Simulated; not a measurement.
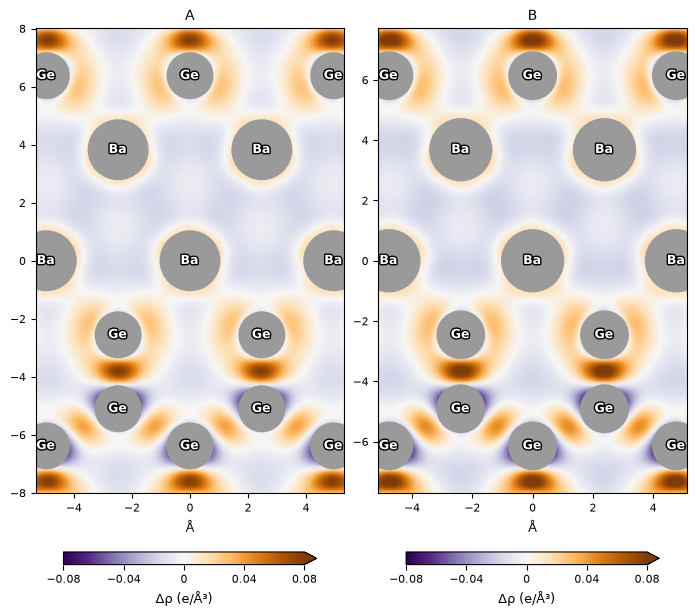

BaGe$_{2}$: deformation density on the (100) plane of the conventional cell at two volumes, with the same fractional coordinates and one colour scale. Grey discs cover the cores.

Space group I4_1/amd.

The calculation used DFT PBE, scalar-relativistic, plane waves, PAW.

> How do the two volumes compare, and how does the bonding charge respond?

A is the larger cell: A has 112 % of the volume of B.
From B to A, Ge–Ge goes from 2.45 to 2.55 Å, and Δρ at its midpoint from +0.09 to +0.08 e/Å³.
From B to A, Ba–Ge goes from 3.42 to 3.56 Å, and Δρ at its midpoint from +0.007 to about zero e/Å³.
The pressure is 1.2 GPa in B and −2.8 GPa in A.
The rearranged charge is 0.17 e an atom in B and 0.17 e in A.

Of two timed runs behind this (inputs of 6 atoms), the shorter took 73 s of wall time and the longer 80 s, on 2 threads of Arm Neoverse N1. The hosts were shared, so the times are rough. The program was a development build.
